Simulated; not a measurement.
```
CELL_PARAMETERS angstrom
0.00000 4.41727 -4.41727
4.41727 4.41727 0.00000
4.41727 0.00000 -4.41727
ATOMIC_POSITIONS crystal
Fe 0.25000 0.75000 0.25000
Ta 0.25000 0.25000 0.25000
Ta 0.75000 0.75000 0.25000
Ta 0.75000 0.25000 0.25000
Ta 0.25000 0.75000 0.75000
Ta 0.25000 0.25000 0.75000
Ta 0.75000 0.75000 0.75000
Ta 0.75000 0.25000 0.75000
N 0.00231 0.99769 0.49769
N 0.00231 0.50231 0.49769
N 0.50000 0.00000 0.50000
N 0.49769 0.50231 0.49769
N 0.00231 0.99769 0.00231
N 0.00000 0.50000 0.00000
N 0.49769 0.99769 0.00231
N 0.49769 0.50231 0.00231
```

Spin-polarised.

All numbers below come from DFT PBE, scalar-relativistic, plane waves, PAW.

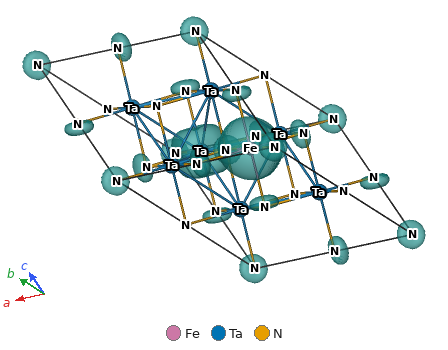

Ta$_{7}$FeN$_{8}$ (cell with a defect). Isosurfaces of the magnetisation density (up minus down) at +0.03 (teal) and −0.03 e/Å³ (pink), seen at an oblique angle. Sticks mark near contacts.

Q: Which atoms carry the moments, and with what signs?

A: The spin density sits on Fe: +3.0 μB in one cell of 16 atoms, with smaller moments on other sites: Ta (up to +0.20 μB): a single local moment. The cell of the calculation (16 atoms) carries 3.9 μB of net spin moment. Only one sign reaches the isovalue.

Run time: the PBE relaxation behind this (16 atoms in its input) took 1.8 min of wall time on 4 threads of Arm Neoverse V1, with a peak memory of 1.2 GiB. Command: `dft run input.yaml --threads 4 --pin off --max-ram 10240MiB --backend cpu --events-out ev --progress --plain --runs-dir out`. The host was shared, so the time is rough. The program was a development build.
